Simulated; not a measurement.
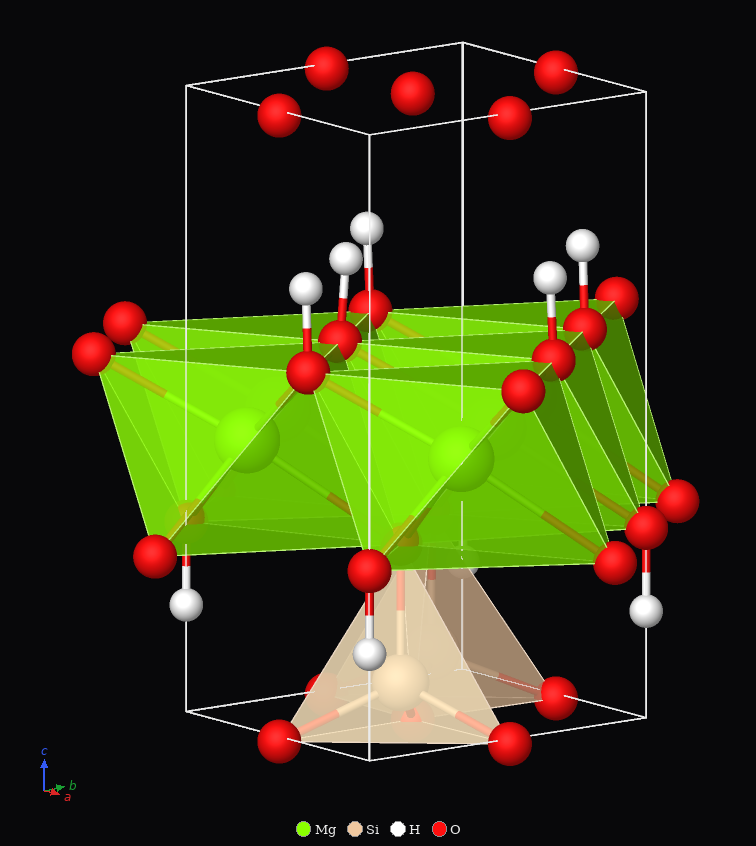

Structure drawing (polyhedral), viewed slightly off an axis. The parallelepiped is the conventional unit cell. A few atoms beyond the faces are included.

Mg₃Si₂H₄O₉, space group P31m (No. 157), a = 5.302 Å, b = 5.302 Å, c = 7.216 Å, α = 90.00°, β = 90.00°, γ = 120.00°. The starting point was a structure listed in the Materials Project. Earlier steps of the study may have refined or changed the cell and positions. It was the input of a calculation with the program.

This one geometry was computed with an electronic-structure code (DFT, plane waves, PAW) at four levels of theory: HSE06, r2SCAN, PBE and PBE0.

### Which level gives the highest pressure at this volume, and what does that say about its equilibrium volume?

Highest: PBE (5.7 GPa), which points to the largest equilibrium volume. Lowest, with the smallest volume: HSE06 (0.9 GPa), r2SCAN (0.8 GPa) and PBE0 (0.8 GPa). Levels within 0.5 GPa of each other can't be told apart.

### How does the band gap change with the level of theory?

PBE: a gap of 4.47 eV, indirect, though the smallest direct gap is only 3 meV larger; r2SCAN: a gap of 5.09 eV, indirect, though the smallest direct gap is only 2 meV larger; HSE06: a gap of 6.28 eV, indirect, though the smallest direct gap is only 3 meV larger; PBE0: a gap of 7.03 eV, indirect, though the smallest direct gap is only 2 meV larger.

### Collect the results in a table.

| level | cutoff (eV) | k-mesh of the run's cell | gap (eV) | pressure (GPa) |
| --- | --- | --- | --- | --- |
| HSE06 | 420 | 6×6×2 | 6.28 | 0.9 |
| r2SCAN | 500 | 6×6×4 | 5.09 | 0.8 |
| PBE | 420 | 6×6×4 | 4.47 | 5.7 |
| PBE0 | 420 | 6×6×2 | 7.03 | 0.8 |

Gaps are taken on the k-mesh, the band path or extra points of each run.

Wall times with 18 atoms in the input: PBE band structure, 7.5 s; r2SCAN single point, 8.6 s; HSE06 single point, 80 s; PBE0 single point, 84 s. They ran on one NVIDIA H100 GPU, with 2 threads of AMD EPYC 7R13 (Zen 3). Each time covers all that its run computed. The hosts were shared with other jobs. The program was a development build.
